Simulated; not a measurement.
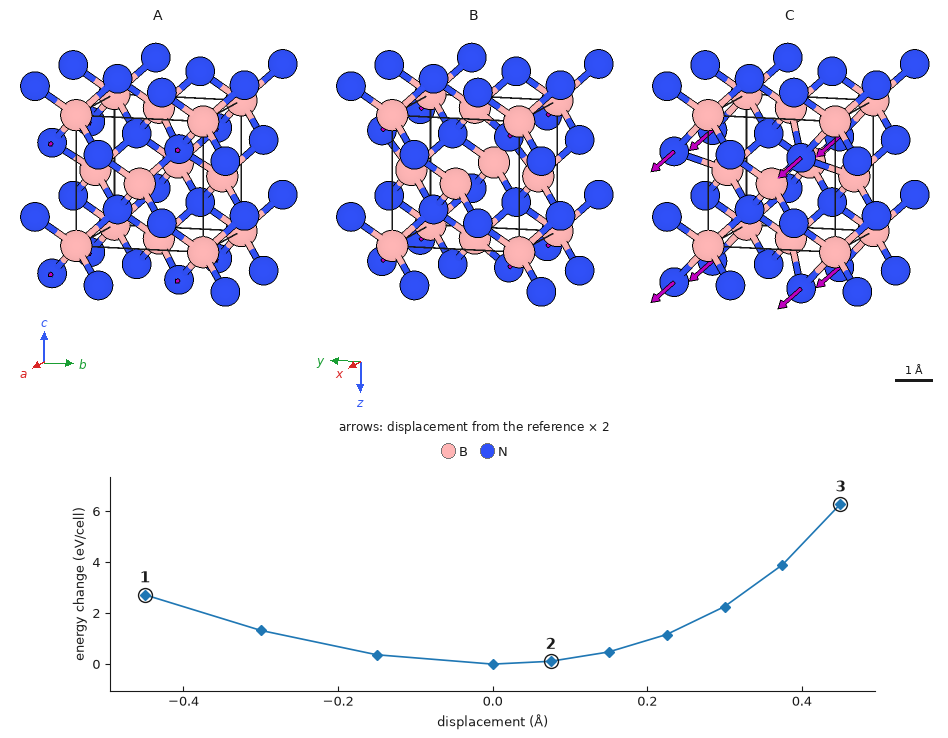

Solid BN (F-43m): an N atom (one in each cell of 8 atoms) is moved along Cartesian [1 1 1], all else fixed. The frames are shuffled; the numbered points of the plot belong to them. Style: ball-and-stick. Shown: the cell of the calculation, slightly off an axis. Purple arrows: displacements from the reference.

Theory: DFT r2SCAN, scalar-relativistic, plane waves, PAW. Set-up: plane-wave cutoff 500 eV; k-point mesh 6 × 6 × 6; occupations gaussian; smearing width 0.05 eV; no spin polarisation. Energies (free energies at the smearing named) are counted from the relaxed crystal.

**Which frame belongs to which numbered point?**

Point 1 is frame B (the displacement −0.45 Å, 2.72 eV/cell); 2 is frame A (the displacement 0.075 Å, 0.11 eV/cell); 3 is frame C (the displacement 0.45 Å, 6.29 eV/cell). The lowest computed point lies at the displacement 0.00 Å (0.00 eV/cell). At the ends of the scan the energy is 2.72 eV/cell (−0.45 Å) and 6.29 eV/cell (0.45 Å). A fit over the points gives a curvature at zero of about 37 eV/Å². The well is lopsided: at ±0.450 Å the energy is 2.3 times higher on the positive side. At the highest point the shortest interatomic distance is 1.11 Å, against 1.56 Å in the reference. The distortion takes the space group from F-43m to R3m.

Time and hardware: 10 of the runs behind this (r2SCAN single point; inputs of 8 atoms) took 2.3 to 5.2 s of wall time each (median 4 s), on one thread of Intel Xeon 6975P-C (Granite Rapids). Launch command: `dft run input.yaml --threads 1 --pin off --max-ram 2560MiB --backend cpu --events-out ev --progress --plain --runs-dir out`. The hosts were shared, and the program was a development build.
